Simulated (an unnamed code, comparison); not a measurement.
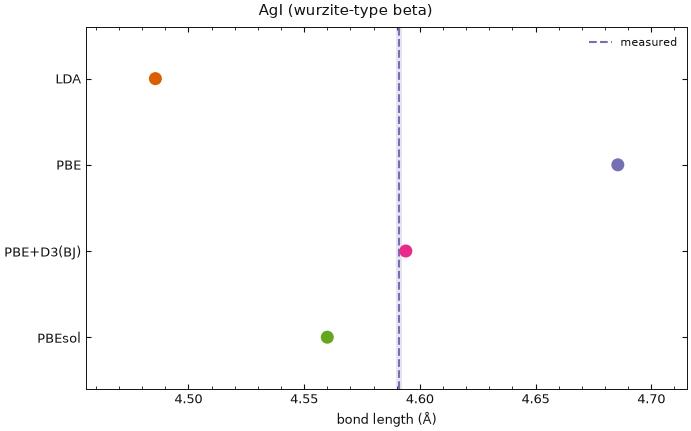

The figure shows the lattice constant a (P6_3mc, standard setting) by several levels of theory beside the measured value for AgI (wurzite-type beta), space group P6_3mc (No. 186).

Calculation (unnamed code): density functional and related methods for the ideal system with static nuclei, beside a published experiment.

The measurement: crystal structure refinement (quoted).

Settings: LDA: 420 eV, k mesh 9×9×4, own relaxed cell; PBE: 420 eV, k mesh 9×9×4, own relaxed cell; PBE+D3(BJ): 420 eV, k mesh 9×9×4, own relaxed cell; PBEsol: 420 eV, k mesh 9×9×4, own relaxed cell.

What is the measured value?

The measured value is 4.5910 ± 0.0011 Å.

Which level comes nearest, and how far is each from the measurement?

Nearest: PBE+D3(BJ). From nearest to farthest: PBE+D3(BJ) 4.594 (+0.1 %); PBEsol 4.560 (−0.7 %); PBE 4.686 (+2.1 %); LDA 4.486 (−2.3 %) (values in Å).

Do the levels err to one side?

The measurement lies within the span of the levels.

Keep in mind: measured value quoted from an earlier experiment; about the measurement: literature value quoted for comparison; non-bonded I...I distance within the layer; measurement temperature not stated; about the measurement and the calculation: the in-layer I···I distance equals the lattice constant a by symmetry in wurtzite; runs made as convergence tests (coarser mesh, lower cutoff, thinner slab) are left out here.

Notes kept with the whole set of runs made for this paper; some concern runs or levels that aren't shown here:
- Cells, moduli and phonons were computed without spin-orbit coupling.
- The levels marked 'coarse k mesh' or 'cutoff lowered' are unconverged on purpose, to show what the saving costs.
- A check of the database entry that serves as start cell says: an entry of 1935. It is no reference to that extent; relaxed levels don't depend on it.
- No r2SCAN level is shown for this crystal: those runs are withheld from this collection, and values built on them are left out with them.

Wall-clock times with 4 atoms in the input, where recorded: PBE single point (2 runs), 1.7 to 3.4 s each on 1 to 2 threads; PBE cell relaxation (3 runs), 4.6 to 19 s each on 1 to 2 threads; PBE+D3(BJ) cell relaxation, 16 s on 2 threads; LDA cell relaxation, 19 s on 2 threads; PBEsol cell relaxation, 19 s on 2 threads. They ran on AMD EPYC 9R45 (Zen 5). Launch command of the longest: `dft run input.yaml --threads 2 --pin off --max-ram 5120MiB --backend cpu --events-out ev --progress --plain --runs-dir out`. The times give a sense of scale, and aren't a controlled comparison. The hosts were shared with other jobs. The unnamed code was a development build.
